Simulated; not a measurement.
# Calculations on Cu

## 1. A change

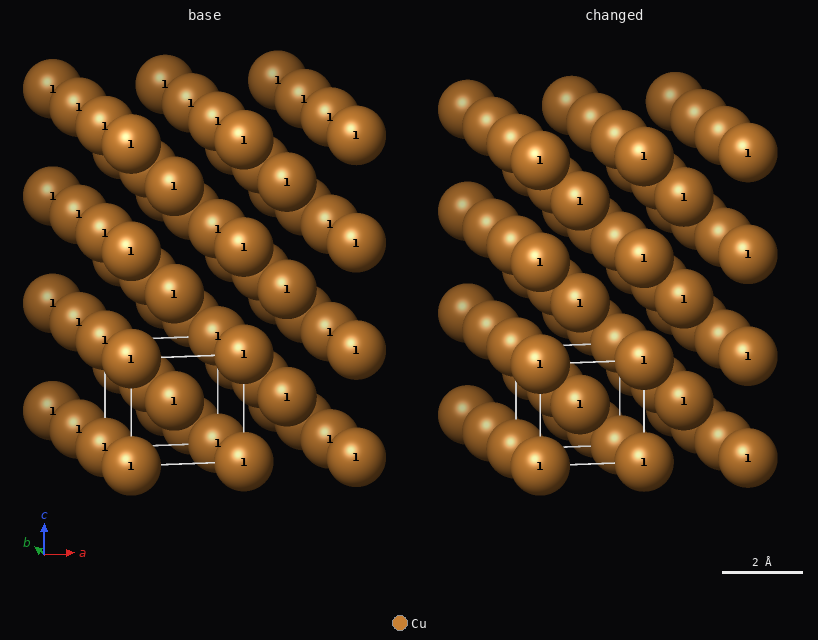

Left: solid Cu (set up in I4/mmm). Right: the same structure after one change, at the same scale. A spheres-only model of the conventional cell (2 times the calculation's cell), repeated 2 × 3 × 3 with one cell outlined, seen slightly off an axis. Lengths and directions refer to the drawn axes.

Level of theory: DFT PBEsol, scalar-relativistic, plane waves, PAW. Set-up: plane-wave cutoff 420 eV; occupations gaussian; smearing width 0.1 eV; no spin polarisation. The k-mesh is chosen for each cell (20×20×20, 22×22×22).

The crystal is put under a hydrostatic pressure of 60 GPa. Cell and atoms are relaxed at that pressure.

**How do the computed properties respond?**

Energy change: +329 meV per atom. (The two runs use different k-meshes.) The pressure goes from 0.0 to 60.0 GPa. The volume changes by −19.2 %, with a = b 2.890 → 2.667 Å (−7.7 %), c 2.720 → 2.581 Å (−5.1 %). No atom moves by more than 0.005 Å relative to the cell. Among the bonded contacts that change: Cu–Cu 2.890 → 2.667 Å, Cu–Cu 2.455 → 2.285 Å, Cu–Cu 2.720 → 2.581 Å. The space group stays I4/mmm (No. 139).

## 2. Series

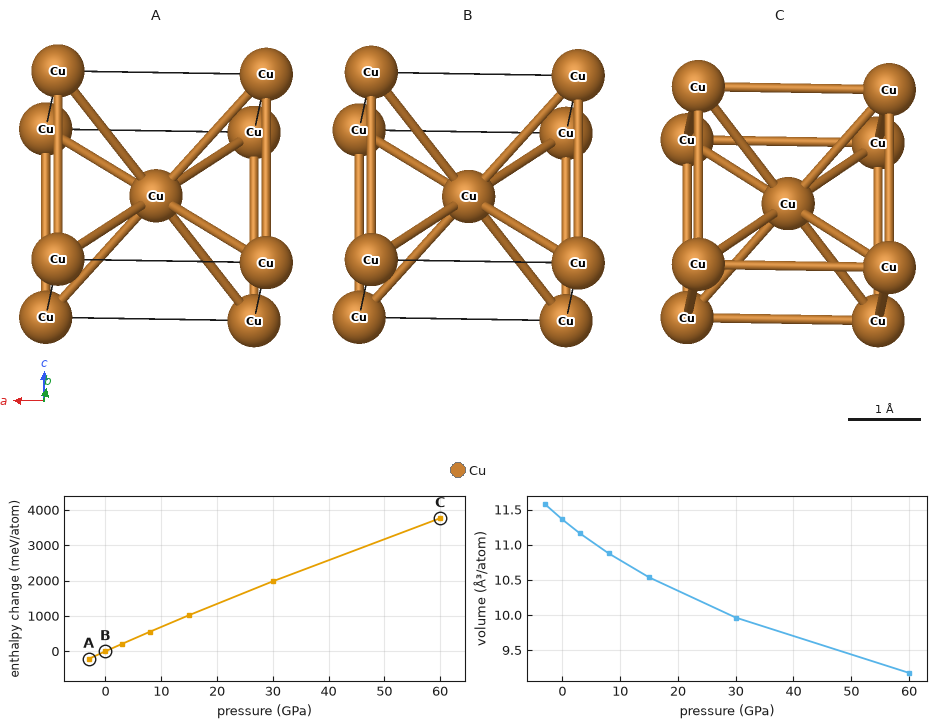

Members of a series of calculations on a crystal of Cu (set up in I4/mmm), marked on the first curve. Style: ball-and-stick. Shown: the conventional cell (2 times the calculation's cell), from a free direction. Lengths and directions refer to the drawn axes.

These are results of DFT PBEsol, scalar-relativistic, plane waves, PAW, not measurements. Settings: plane-wave cutoff 420 eV; occupations gaussian; smearing width 0.1 eV; no spin polarisation. The k-mesh is chosen for each cell (20×20×20, 22×22×22).

Describe the series.

The structure is relaxed at several pressures. A (pressure −3.0 GPa): enthalpy change −215 meV/atom, volume 11.58 Å³ per atom. B (pressure 0.0 GPa): enthalpy change 0.0 meV/atom, volume 11.36 Å³ per atom. C (pressure 60.0 GPa): enthalpy change 3766 meV/atom, volume 9.18 Å³ per atom. The rest compares A with C. The drawn cell changes as follows: a = b 2.910 → 2.667 Å (−8.4 %), c 2.734 → 2.581 Å (−5.6 %); the volume changes by −20.7 %. Near-neighbour distances before and after: Cu–Cu 2.910 → 2.667 Å, Cu–Cu 2.471 → 2.285 Å, Cu–Cu 2.734 → 2.581 Å.

## 3. Scan

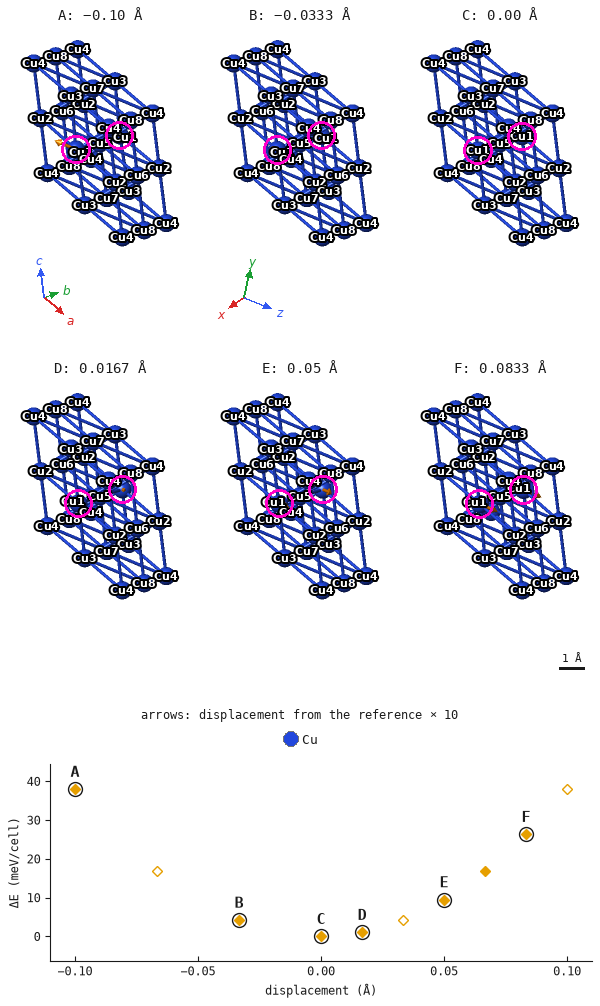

Crystalline Cu (I4/mmm): Cu1 (one in each cell of 8 atoms) is moved along Cartesian [0 0 1], all else fixed. The lettered frames are marked on the plot. Hollow markers are points alike by symmetry, not computed again. The picture is a ball-and-stick view of the cell of the calculation, seen slightly off an axis. The ringed atoms are those of the scanned coordinate. Orange arrows: displacements from the reference.

Computed with DFT r2SCAN, scalar-relativistic, plane waves, PAW. (plane-wave cutoff 500 eV; k-point mesh 12 × 12 × 12; occupations gaussian; smearing width 0.15 eV; no spin polarisation). Energies (free energies at the smearing named) are counted from the cell as listed in its source, which wasn't relaxed.

> What does the scan show?

Of the computed points the lowest is at the displacement 0.00 Å, 0.0 meV/cell. At the ends of the scan the energy is 38.0 meV/cell (−0.10 Å) and 38.0 meV/cell (0.10 Å). A fit over the points gives a curvature at zero of about 7.6 eV/Å². The well is symmetric. At the highest point the shortest interatomic distance is 2.41 Å, against 2.46 Å in the reference. The distortion takes the space group from I4/mmm to I4mm.

Run times: 14 of the runs behind this needed 20 s to 2.2 min of wall time each (median 53 s), on 1 to 2 threads of various AMD EPYC, Arm Neoverse and Intel Xeon processors. For example: PBEsol cell relaxation, 20 s on one thread; r2SCAN single point (7 runs, 8 atoms), 68 s to 2.2 min each on 2 threads. Launch command of the longest: `dft run input.yaml --threads 2 --pin off --max-ram 5120MiB --backend cpu --events-out ev --progress --plain --runs-dir out`. The times give a sense of scale, and aren't a controlled comparison. The hosts were shared, so the times are rough. The program was a development build.
